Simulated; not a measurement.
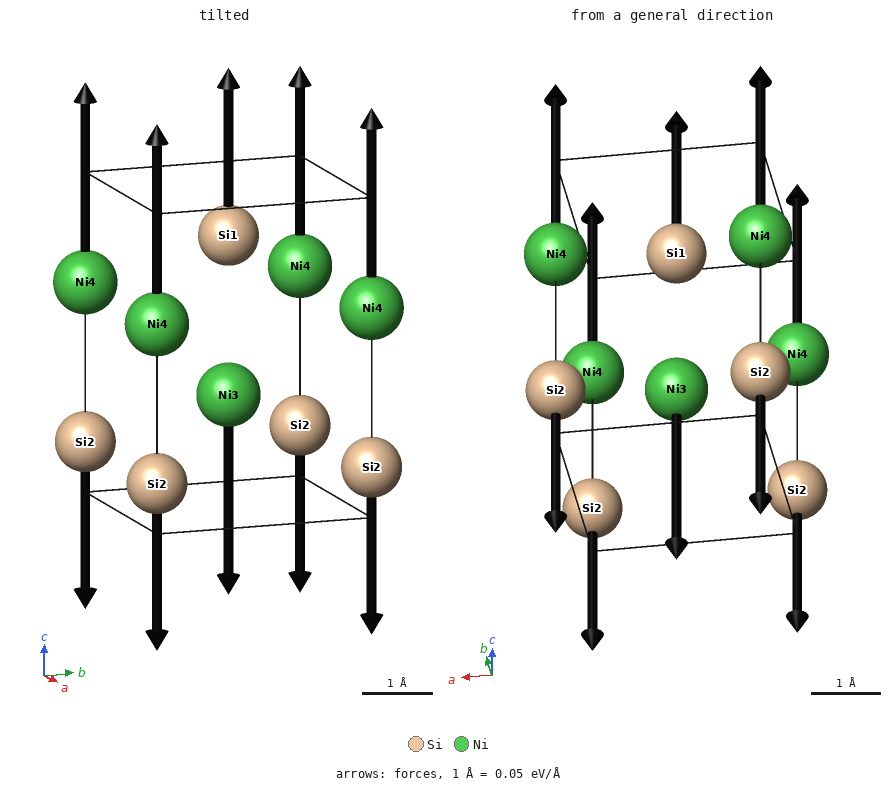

View slightly off an axis and from a general direction, drawn as a spheres-only model. The simulation cell is drawn as a box. The arrows are the computed forces on the atoms.

System: SiNi. Theory: DFT PBE, scalar-relativistic, plane waves, PAW. Numerical settings: a kinetic-energy cutoff of 420 eV, a 14×12×10 grid in reciprocal space, Gaussian smearing of 0.1 eV, no spin polarisation (a spin-restricted run, not always the ground state).

> Is the structure at a minimum of the energy?

No. The atoms still feel forces of up to about 0.13 eV/Å, above a usual threshold of 0.01 to 0.03 eV/Å.

> Find the atom with the largest force.

Ni3 and Ni4, about 0.13 eV/Å.

> What is the average force on each element?

Mean magnitudes: about Si 0.1 eV/Å, Ni 0.13 eV/Å.

The cell started as a structure as deposited in the Crystallography Open Database. Earlier steps of the study may have refined or changed the cell and positions. It was run through an electronic-structure code as a DFT input.

Time and hardware: the PBE single point behind this (4 atoms in its input) took 49 s (wall time) on one thread (processor not recorded). Launch command: `dft run input.yaml --threads 1 --pin off --max-ram 2560MiB --backend cpu --events-out ev --progress --plain --runs-dir out`. The program was a development build.
